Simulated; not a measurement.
**Single-point calculation, with input and output: AlIn23As24 (charge −1) (part 2 of 2)**

AlIn23As24 (defect cell, 48 atoms in the cell, total charge −1); DFT PBE, scalar-relativistic, plane waves, PAW, spin-polarised; cutoff 420 eV, 1×1×1 k-mesh, Gaussian smearing of 0.05 eV, collinear spins. The structure derives from a Materials Project entry.

## Output, continued
```
Per-site moments (μB) at R_I (Å): [(5.0835536154781195e-6, 1.0208151213852905), (8.985887427092826e-7, 1.0854709291640323), (5.27849858267957e-7, 1.0882077163503283), (7.696263376751676e-7, 1.0929098927417555), (4.1422438817301987e-7, 1.0902512585997313), (5.599084872412571e-7, 1.086016330663644), (9.70088070211912e-7, 1.0875474310848905), (9.719833021194911e-7, 1.0875448264643939), (4.11263937527454e-7, 1.09011144554878), (5.543556569724392e-7, 1.0860958817305242), (7.648507909009715e-7, 1.093132743312403), (5.22543766760047e-7, 1.0883928642026406), (9.765592397526349e-7, 1.091345628154846), (7.442360777553433e-7, 1.0848600621261726), (8.207326242095146e-7, 1.0879706217026777), (5.19082599449879e-7, 1.0871982374532545), (1.2850766192050806e-6, 1.0873563676213926), (1.0829898822359148e-6, 1.086764312592095), (1.0397002681221535e-6, 1.0874474697804823), (1.038540060880087e-6, 1.0874483433255893), (1.2899053585501471e-6, 1.087353015468724), (1.0863685425427318e-6, 1.0867659773354486), (5.258169774041936e-7, 1.0871936761278032), (8.148250780680076e-7, 1.0881132455883435), (2.117571905877096e-5, 1.0256295550038843), (2.2528724672844656e-5, 1.0848600621261726), (2.5198948949789558e-5, 1.0879706217026777), (2.4239078586073016e-5, 1.0871982374532545), (2.37174628229639e-5, 1.0873563676213926), (2.281525386539379e-5, 1.086764312592095), (2.5368596630135584e-5, 1.0874474697804823), (2.5380128452240548e-5, 1.0874483433255893), (2.3717235469264333e-5, 1.087353015468724), (2.2786718088607262e-5, 1.0867659773354486), (2.4190158814796773e-5, 1.0871936761278032), (2.519527427616582e-5, 1.0881132455883435), (2.2321174902529206e-5, 1.0854709291640323), (1.8486028399081703e-5, 1.0208151213852905), (1.794573680008181e-5, 1.03079499104314), (1.96705246844681e-5, 1.0882077163503283), (2.2547380115094636e-5, 1.086016330663644), (2.2067663565294665e-5, 1.0902512585997313), (1.9266075524935564e-5, 1.0875448264643939), (1.931202482683164e-5, 1.0875474310848905), (2.257650168263918e-5, 1.0860958817305242), (2.2082172779319534e-5, 1.09011144554878), (1.965442993507355e-5, 1.0883928642026406), (1.7969528639871946e-5, 1.0311866322459542)]
Free energy (F): -245838.641046 eV
Harris-Foulkes:  -245838.641046 eV  (|F-HF|=1.31e-9)
Internal energy: -245838.600528 eV  (E = F + TS)
E sigma→0 (E₀):  -245838.620787 eV
Entropy (-TS):   -0.040518 eV (-0.844 meV/atom)
Fermi energy:    7.361751 eV
--- Per-component energies (eV) ---
  E_band       = -7716.113962
  E_kinetic    = 8097.805336
  E_local      = -79035.333618  (includes V_loc(G=0)·N_el)
  E_nonlocal   = -7639.993431
  E_hartree    = 38250.593271
  E_xc         = -6899.211558
  E_vxc        = -4223.029748  (∫ρ·V_xc dr)
  E_paw        = -140078.425887  (= ΣΔE_a)
  E_vpaw       = -1416.750536  (= ΣTr[D̂ρ^β])
  E_aug_tail   = 0.000800  (compensation charges beyond the density's cutoff)
  E_ewald      = -58534.035441
  E_smearing   = -0.040518  (= −TS)
  E_closure    = -0.000000  (closes the sum)
  E_deformation_potential = -13.051586  (in the stress; not in F)
  Σ components = -245838.641046   (vs F -245838.641046, Δ=0.00e0)
--- Forces (eV/Å), atoms counted from 1 ---
  atom   1  Al    -0.00065821    -0.00521456    -0.04069221
  atom   2  In    -0.00990830     0.00579110    -0.04247313
  atom   3  In     0.00262095     0.02112792    -0.03273160
  atom   4  In     0.00327253    -0.01014969    -0.03613291
  atom   5  In    -0.00822402     0.00747337    -0.02664305
  atom   6  In    -0.01783188     0.02288143    -0.03344844
  atom   7  In    -0.00989911     0.01025739    -0.03874725
  atom   8  In    -0.01447476     0.00479060    -0.03882206
  atom   9  In    -0.00521923     0.00509009    -0.02659139
  atom  10  In    -0.03190164     0.00215704    -0.03394683
  atom  11  In     0.01312900     0.00293272    -0.03466237
  atom  12  In    -0.02065091    -0.01114371    -0.03551206
  atom  13  In    -0.01247635     0.00559584    -0.06528814
  atom  14  In     0.00230867    -0.00018603    -0.04696533
  atom  15  In     0.00401147    -0.00673470    -0.04655250
  atom  16  In     0.02942309     0.00752300    -0.05136040
  atom  17  In     0.01017612    -0.00394576    -0.05770965
  atom  18  In     0.01018461    -0.00561619    -0.04776139
  atom  19  In     0.01166547    -0.00963586    -0.04793772
  atom  20  In     0.01306750    -0.01039944    -0.04764247
  atom  21  In     0.00690128    -0.01098756    -0.05735557
  atom  22  In     0.00974977    -0.00654231    -0.04790190
  atom  23  In     0.00601489    -0.02685324    -0.05274965
  atom  24  In     0.00671421    -0.00126237    -0.05209643
  atom  25  As    -0.00707120    -0.00123986    -0.00535277
  atom  26  As     0.00110650    -0.00084382     0.06419997
  atom  27  As     0.00600369    -0.00940448     0.04466515
  atom  28  As    -0.00660002     0.00683205     0.05114765
  atom  29  As    -0.00461566     0.01061983     0.03427559
  atom  30  As    -0.00676516    -0.00031002     0.05028996
  atom  31  As    -0.00500110    -0.00066492     0.04767657
  atom  32  As    -0.00061642     0.00687216     0.04839568
  atom  33  As    -0.01000939    -0.00029852     0.03578611
  atom  34  As    -0.00065455     0.00967549     0.04960772
  atom  35  As    -0.01144682     0.00506091     0.04714191
  atom  36  As     0.01076353     0.00095520     0.05002684
  atom  37  As    -0.01632136     0.00783750     0.05737405
  atom  38  As     0.02727550    -0.01229515     0.04628473
  atom  39  As    -0.02838422    -0.01945223     0.03727300
  atom  40  As     0.00713982     0.00091443     0.04343978
  atom  41  As     0.00043252    -0.01541411     0.04629846
  atom  42  As     0.00585143    -0.00190541     0.04364694
  atom  43  As     0.00693902    -0.00504439     0.03658485
  atom  44  As     0.00879816    -0.00083075     0.03672153
  atom  45  As     0.01253627     0.00606999     0.04780137
  atom  46  As     0.00283721    -0.00169824     0.04354296
  atom  47  As     0.00303660    -0.00723790     0.04413033
  atom  48  As     0.00677117     0.03485302     0.04076405
  max |Σ_I F_I| component: 2.00e-6 eV/Å
--- Band table (eV) ---
  k-point 0 ↑: bands = ["-27.6251", "-27.6249", "-27.6181", "-27.6175", "-27.6173", "-27.6171", "-27.6168", "-27.6168", "-27.6165", "-27.6162", ... 189 levels left out ..., "-6.9070", "-6.9067", "-6.9056", "-6.9041", "-6.9035", "-6.9021", "-6.9011", "-6.9010", "-6.8987", "-6.8986", "-6.8967", "-6.8950", "-6.8942", "-6.8930", "-6.8926", "-6.8922", "-6.8910", "-6.8910", "-6.8904", "-6.8865", "-6.8859", "-6.8842", "-6.8837", "-6.8824", "-6.8821", "-6.8818", "-6.8813", "-6.8804", "-6.8796",
      "-6.8793", "-6.8751", "-6.8739", "-6.8728", "-6.8722", "-6.8698", "-6.8658", "-4.3459", "-3.6951", "-3.6801", "-3.2805", "-3.2449", "-3.2372", "-3.2104", "-3.2054", "-3.2031", "-3.1980", "-3.1961", "-3.0099", "-2.9905", "-2.7991", "-2.7692", "-2.7566", "-2.7365", "-2.6252", "-2.6226", "-2.6107", "-2.5926", "-2.5836", "-2.5797", "-2.4678", "1.6014", "1.6792", "1.7093", "1.7284", "1.7310", "1.7392", "1.8329", "1.8532", "2.0382",
      "2.0585", "2.0615", "2.0734", "2.3694", "2.6404", "2.6612", "2.6862", "2.7207", "2.7219", "2.7307", "2.7349", "2.7958", "3.6604", "3.6642", "3.7926", "3.8510", "3.9976", "4.1699", "4.1768", "4.8198", "4.8560", "4.8601", "4.9025", "5.0153", "5.0624", "5.1279", "5.1292", "5.1403", "5.3016", "5.3940", "5.4515", "5.4521", "5.4649", "5.4701", "5.4945", "5.5035", "5.5105", "5.5310", "5.5426", "5.5490",
      "5.5568", "5.5678", "5.6298", "5.6335", "5.6588", "5.6653", "5.6716", "5.6738", "5.6812", "5.6920", "5.6927", "5.6970", "5.7126", "6.2937", "6.3327", "6.3499", "6.3631", "6.3794", "6.3945", "6.4209", "7.0121", "7.2081", "7.3186", "7.3517", "8.0328", "8.6701", "8.6803", "8.6864", "8.7390", "8.9755", "9.3748", "9.6438", "9.6538", "9.7778", "9.8190", "9.8951", "9.8994", "9.9104", "9.9200", "9.9266",
      "9.9452", "9.9493", "10.0619", "10.2208", "10.2365", "10.3739", "10.4470", "10.5152", "10.5161", "10.7847", "10.8594", "10.8719", "10.9511", "10.9695", "11.0140", "11.0497", "11.0577", "11.0663", "11.0789", "11.0861", "11.1169", "11.1330", "11.2088", "11.2188", "11.3229", "11.3352", "11.3475", "11.3935", "11.5711", "11.8855", "12.1914", "12.1930", "12.2357", "12.2852", "12.2932", "12.3200", "12.3294", "12.3468", "12.3528", "12.3942",
      "12.4846", "12.4941", "12.5783", "12.6410", "12.6650", "12.9799", "13.1223", "13.1236", "13.1791", "13.2035", "13.2471"]
  k-point 0 ↓: bands = ["-27.6251", "-27.6248", "-27.6181", "-27.6175", "-27.6173", "-27.6171", "-27.6168", "-27.6167", "-27.6165", "-27.6162", ... 189 levels left out ..., "-6.9070", "-6.9067", "-6.9056", "-6.9041", "-6.9035", "-6.9021", "-6.9011", "-6.9010", "-6.8987", "-6.8986", "-6.8967", "-6.8950", "-6.8942", "-6.8930", "-6.8926", "-6.8922", "-6.8910", "-6.8910", "-6.8904", "-6.8865", "-6.8859", "-6.8842", "-6.8837", "-6.8824", "-6.8821", "-6.8818", "-6.8813", "-6.8804", "-6.8796",
      "-6.8793", "-6.8751", "-6.8739", "-6.8728", "-6.8722", "-6.8698", "-6.8658", "-4.3458", "-3.6950", "-3.6801", "-3.2805", "-3.2449", "-3.2372", "-3.2103", "-3.2054", "-3.2030", "-3.1980", "-3.1961", "-3.0099", "-2.9904", "-2.7990", "-2.7692", "-2.7566", "-2.7364", "-2.6252", "-2.6225", "-2.6107", "-2.5926", "-2.5835", "-2.5797", "-2.4678", "1.6014", "1.6792", "1.7094", "1.7285", "1.7311", "1.7392", "1.8329", "1.8532", "2.0382",
      "2.0586", "2.0615", "2.0735", "2.3694", "2.6405", "2.6612", "2.6863", "2.7207", "2.7220", "2.7307", "2.7350", "2.7958", "3.6604", "3.6642", "3.7927", "3.8511", "3.9977", "4.1700", "4.1768", "4.8199", "4.8561", "4.8602", "4.9026", "5.0153", "5.0624", "5.1279", "5.1292", "5.1403", "5.3016", "5.3940", "5.4516", "5.4521", "5.4649", "5.4701", "5.4946", "5.5035", "5.5106", "5.5310", "5.5427", "5.5490",
      "5.5568", "5.5678", "5.6298", "5.6336", "5.6588", "5.6653", "5.6716", "5.6738", "5.6812", "5.6920", "5.6927", "5.6971", "5.7127", "6.2937", "6.3328", "6.3499", "6.3631", "6.3794", "6.3945", "6.4209", "7.0122", "7.2082", "7.3187", "7.3518", "8.0329", "8.6701", "8.6803", "8.6864", "8.7390", "8.9755", "9.3748", "9.6438", "9.6538", "9.7779", "9.8190", "9.8951", "9.8994", "9.9104", "9.9201", "9.9267",
      "9.9452", "9.9493", "10.0619", "10.2208", "10.2365", "10.3739", "10.4470", "10.5152", "10.5161", "10.7847", "10.8595", "10.8719", "10.9511", "10.9695", "11.0141", "11.0497", "11.0577", "11.0663", "11.0789", "11.0861", "11.1169", "11.1330", "11.2088", "11.2188", "11.3229", "11.3353", "11.3475", "11.3935", "11.5711", "11.8855", "12.1914", "12.1930", "12.2357", "12.2852", "12.2932", "12.3200", "12.3294", "12.3468", "12.3528", "12.3942",
      "12.4847", "12.4941", "12.5783", "12.6410", "12.6650", "12.9799", "13.1223", "13.1236", "13.1791", "13.2035", "13.2471"]
--- Löwdin populations: 48 sites ---
  site symbol       q [e]    m [muB]
     0     Al      2.6411     0.0000
     1     In     12.7408    -0.0000
     2     In     12.7338    -0.0000
     3     In     12.7341    -0.0000
     4     In     12.7311    -0.0000
     5     In     12.7354    -0.0000
     6     In     12.7375    -0.0000
     7     In     12.7376    -0.0000
     8     In     12.7311    -0.0000
     9     In     12.7353    -0.0000
    10     In     12.7342    -0.0000
    11     In     12.7337    -0.0000
    12     In     12.7388    -0.0000
    13     In     12.7390    -0.0000
    14     In     12.7381    -0.0000
    15     In     12.7389    -0.0000
    16     In     12.7400    -0.0000
    17     In     12.7394    -0.0000
    18     In     12.7389    -0.0000
    19     In     12.7389    -0.0000
    20     In     12.7401    -0.0000
    21     In     12.7395    -0.0000
    22     In     12.7390    -0.0000
    23     In     12.7381    -0.0000
    24     As     15.2923     0.0000
    25     As     15.2669     0.0000
    26     As     15.2659     0.0000
    27     As     15.2667     0.0000
    28     As     15.2670     0.0000
    29     As     15.2670     0.0000
    30     As     15.2670     0.0000
    31     As     15.2670     0.0000
    32     As     15.2670     0.0000
    33     As     15.2670     0.0000
    34     As     15.2667     0.0000
    35     As     15.2658     0.0000
    36     As     15.2669     0.0000
    37     As     15.2865     0.0000
    38     As     15.2891     0.0000
    39     As     15.2678     0.0000
    40     As     15.2683     0.0000
    41     As     15.2678     0.0000
    42     As     15.2696     0.0000
    43     As     15.2695     0.0000
    44     As     15.2683     0.0000
    45     As     15.2677     0.0000
    46     As     15.2678     0.0000
    47     As     15.2889     0.0000
  spilling = 0.001359 (of n_electrons = 663.000000)
--- Bader charges: 48 sites ---
  site symbol  charge [e]  shift [e]    m [muB]
     0     Al      1.8923     0.0013     0.0000
     1     In      0.7080     0.0020     0.0000
     2     In      0.7123     0.0018     0.0000
     3     In      0.7120     0.0018     0.0000
     4     In      0.7143     0.0018     0.0000
     5     In      0.7118     0.0019     0.0000
     6     In      0.7098     0.0019     0.0000
     7     In      0.7098     0.0019     0.0000
     8     In      0.7143     0.0018     0.0000
     9     In      0.7118     0.0019     0.0000
    10     In      0.7119     0.0018     0.0000
    11     In      0.7124     0.0018     0.0000
    12     In      0.7091     0.0018     0.0000
    13     In      0.7071     0.0018     0.0000
    14     In      0.7087     0.0018     0.0000
    15     In      0.7092     0.0018     0.0000
    16     In      0.7076     0.0019     0.0000
    17     In      0.7073     0.0019     0.0000
    18     In      0.7085     0.0019     0.0000
    19     In      0.7086     0.0019     0.0000
    20     In      0.7075     0.0019     0.0000
    21     In      0.7073     0.0019     0.0000
    22     In      0.7091     0.0018     0.0000
    23     In      0.7086     0.0018     0.0000
    24     As     -1.0484     0.0009     0.0001
    25     As     -0.7502     0.0020     0.0000
    26     As     -0.7499     0.0018     0.0000
    27     As     -0.7508     0.0019     0.0000
    28     As     -0.7506     0.0019     0.0000
    29     As     -0.7510     0.0019     0.0000
    30     As     -0.7508     0.0019     0.0000
    31     As     -0.7509     0.0019     0.0000
    32     As     -0.7507     0.0019     0.0000
    33     As     -0.7510     0.0019     0.0000
    34     As     -0.7508     0.0019     0.0000
    35     As     -0.7499     0.0018     0.0000
    36     As     -0.7527     0.0019     0.0000
    37     As     -1.0561     0.0009     0.0000
    38     As     -1.0428     0.0010     0.0000
    39     As     -0.7519     0.0019     0.0000
    40     As     -0.7524     0.0019     0.0000
    41     As     -0.7523     0.0018     0.0000
    42     As     -0.7537     0.0019     0.0000
    43     As     -0.7536     0.0019     0.0000
    44     As     -0.7524     0.0019     0.0000
    45     As     -0.7523     0.0018     0.0000
    46     As     -0.7520     0.0019     0.0000
    47     As     -1.0419     0.0010     0.0000
  estimated error of the sums over rays = 4.0e-4 e
```

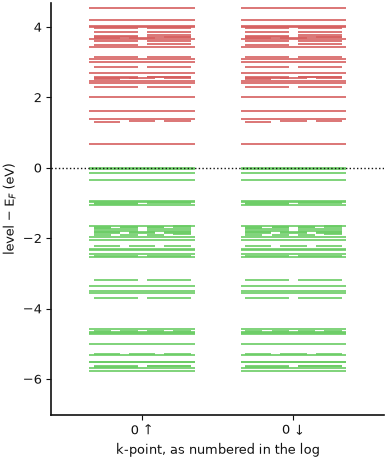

Kohn–Sham levels near the Fermi level (dotted) at the few k-points that the log prints; levels within 0.02 eV of each other stand side by side. The system is metallic on the full mesh.

## Summary

```csv
quantity,value
outcome,converged
electrons treated,663
free energy,−245838.6410 eV
Fermi energy,7.362 eV
gap on the k-point mesh,none (metallic)
net moment of the cell,0.00 μB
integrated absolute moment,0.00 μB
largest force (length of the vector),0.067 eV/Å
wall time,69 s (CPU time 9 min)
peak memory,3.2 GiB
```

## Remarks

Warnings of the run: starting moments were lost or changed. The k-point mesh may be coarse for a cell of this size, so the results may not be converged.

Hardware: 8 threads of Intel Xeon 6975P-C (Granite Rapids). The host was shared, and the program was a development build.
